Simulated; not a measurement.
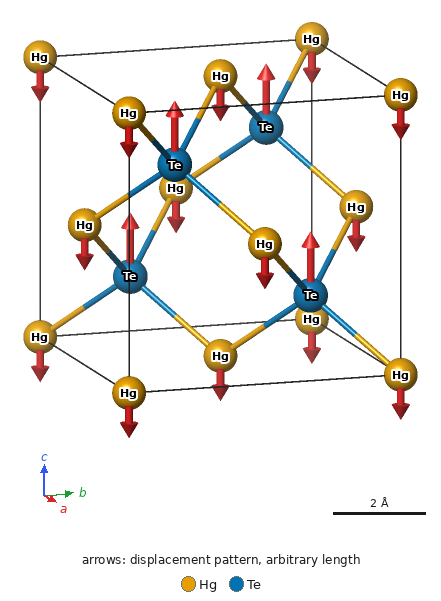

One vibrational mode of crystalline HgTe relaxed at 6 GPa at the zone centre. The red arrows give the relative displacements of the atoms. The picture is a ball-and-stick view of the conventional cell (4 times the calculation's cell), seen slightly off an axis. Lengths and directions refer to the drawn axes.

Method: DFT PBEsol, scalar-relativistic, plane waves, PAW. Set-up: plane-wave cutoff 420 eV; k-point mesh 12 × 12 × 12; occupations fermi dirac; smearing width 0.15 eV; target pressure 6 GPa; no spin polarisation.

The frequencies depend somewhat on the k-mesh and the smearing.

What mode is this, and where does it lie in the spectrum?

This is the T₂ mode (triply degenerate; one member of the set is drawn) at 17.1 meV, the only optical level, infrared- and Raman-active by symmetry. The Te sublattice moves against the Hg sublattice, along c; the kinetic energy is shared as Te 61 %, Hg 39 %. In this calculation the crystal has no gap, so free carriers would screen its infrared response.

Run time: the PBEsol phonon run behind this needed 89 s of wall time on one thread of Arm Neoverse V1, with a peak memory of 0.84 GiB. The command was `dft run input.yaml --threads 1 --pin off --max-ram 3072MiB --backend cpu --events-out ev --progress --plain --runs-dir out`. The host was shared, and the program was a development build.
